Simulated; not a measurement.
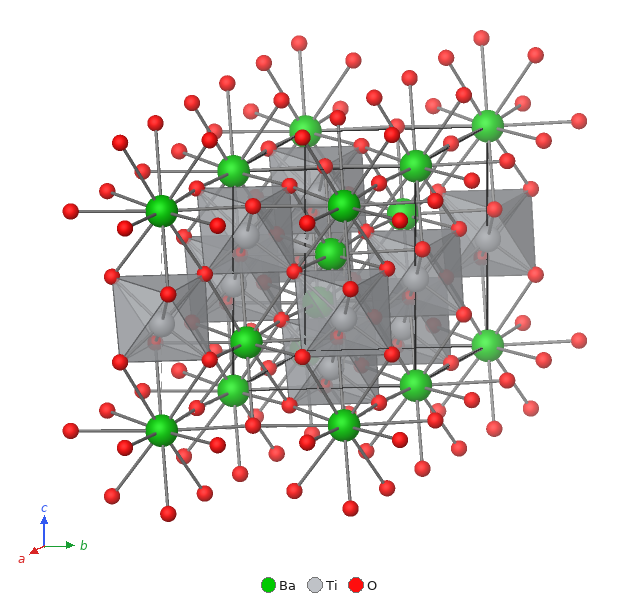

Crystal structure, polyhedral style, seen slightly off an axis. The conventional unit cell (solid box) is repeated to 2×1×1 cells. Some neighbours outside the box are added. Cell: a = 5.691 Å, b = 5.691 Å, c = 6.999 Å, α = 90.00°, β = 90.00°, γ = 120.00°.

The solid is BaTiO$_{3}$. The symmetry is that of R3m (No. 160), on a rhombohedral (trigonal R) lattice. There are 15 atoms in the cell: 3 Ba, 3 Ti, 9 O. The polyhedra are TiO6 octahedra; they share corners. Each Ba atom is coordinated by twelve O in a cuboctahedral arrangement at about 2.8 to 2.9 Å. Ti is linked to six O in a distorted octahedral arrangement at about 1.9 to 2.1 Å. The coordination shell of O holds four Ba and two Ti in a distorted octahedral arrangement (about 2.8 to 2.9 Å to Ba, 1.9 to 2.1 Å to Ti). The bonds build a three-dimensional framework.

The picture shows a structure as deposited in the Crystallography Open Database, scaled to 101.8 % of the listed volume; the geometry isn't optimised. The program was used for an electronic-structure calculation on it.

The run behind this (10 atoms in its input) took 96 s of wall time on one thread (processor not recorded). The program was a development build.
